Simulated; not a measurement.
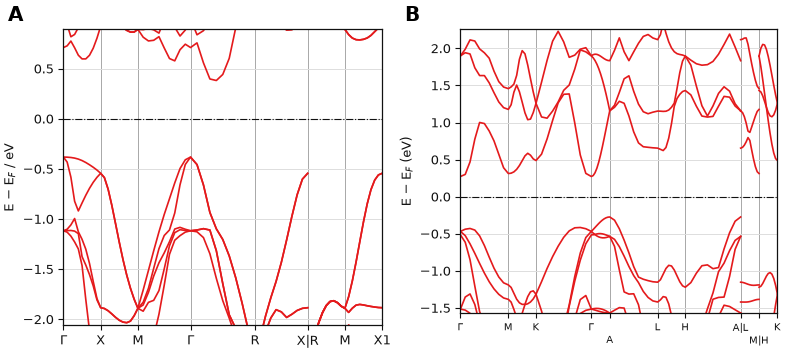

Two computed band structures (energies from the Fermi level, put mid-gap where there is a gap).

Match each plot to its system.
1. HgTe, space group P3_221, 6 atoms in the cell; PBE, the program
2. ZnSe₂, space group Pa-3 (No. 205), 12 atoms in the cell; PBE, the program

Answer. A is 2 (ZnSe₂: gap 0.8 eV, path Γ–X–M–Γ–R–X|R–M–X1); B is 1 (HgTe: gap 0.5 eV, path Γ–M–K–Γ–A–L–H–A|L–M|H–K).

Cost: of two timed runs behind this (PBE band structure), the shorter took 7.8 s of wall time and the longer 23 s, on 2 threads of AMD EPYC 7R13 (Zen 3), plus one NVIDIA H100 GPU for one of the runs. Shared hosts; development build.
